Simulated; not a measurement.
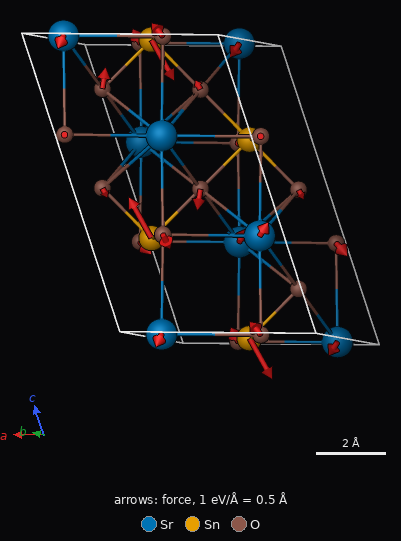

Starting geometry of a defect cell of composition Sr₆Sn₃O₁₁ (cell charge +2) with the computed forces as red arrows. Style: ball-and-stick. Shown: the cell of the calculation (origin shifted), from a free direction.

Case: O vacancy after atom 15 has jumped, atoms relaxed.

All numbers below come from DFT PBE, scalar-relativistic, plane waves, PAW. (plane-wave cutoff 420 eV; k-point mesh 4 × 4 × 4; occupations gaussian; smearing width 0.05 eV; no spin polarisation; atoms relaxed in a fixed cell; force threshold 0.02 eV/Å; at most 50 steps)

What follows when this structure is relaxed?

It isn't relaxed: the largest force vector, on Sn atoms, is 2.82 eV/Å. The final displacements follow the starting forces only in part (cosine between the two patterns 0.47). After 6 accepted moves (7 points after the start) the energy has fallen by 1.729 eV per cell of the calculation. The largest force component goes from 2.7 to 0.019 eV/Å. 1 step only repeated the SCF at the same geometry. The largest moves, 0.47 Å, are those of O atoms. Largest moves by element: O 0.47 Å, Sr 0.09 Å, Sn 0.07 Å. The cell stays as it was. Among the contacts that change: O–Sr 2.768 → 3.160 Å, O–Sr 2.768 → 3.060 Å, O–Sr 2.918 → 2.655 Å, O–Sr 2.918 → 3.174 Å. Among the angles between lasting bonds that change: Sn–O–Sn 180.0° → 152.9°, O–Sn–O 180.0° → 156.7°, Sr–O–Sn 180.0° → 161.0°. Cost: 3.3 min on 4 threads of Arm Neoverse V1 (shared host), peak memory 1.3 GiB.

Limits of the set-up: the periodic images lie only 5.8 Å apart, so the values are limited by the cell's size; the cell is charged, on a uniform background, and energies carry no finite-size correction.
